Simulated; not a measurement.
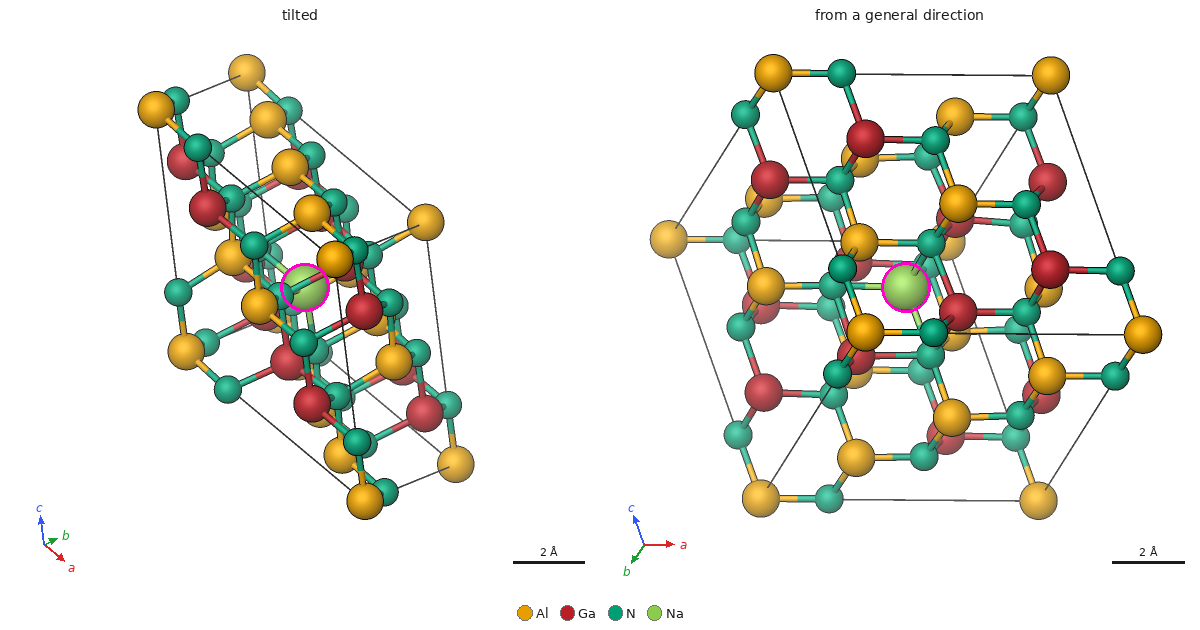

This ball-and-stick model is shown slightly off an axis and from a general direction. The supercell is drawn as a box. The host is AlGaN$_{2}$, in a cell of 32 sites, and the cell carries a charge of +1. A ring marks the defect's site.

Q: What kind of defect was put in?

A: An interstitial sodium atom. It is bonded to four N in a tetrahedral arrangement at about 2.0 Å.

The atoms were relaxed in the host's cell with DFT PBE, scalar-relativistic, plane waves, PAW.

Cost: a run of the PBE relaxation behind this (33 atoms in its input) needed 24 s of wall time on 4 threads of Arm Neoverse V1, with a peak memory of 1 GiB. The machine was shared, and the program was a development build.
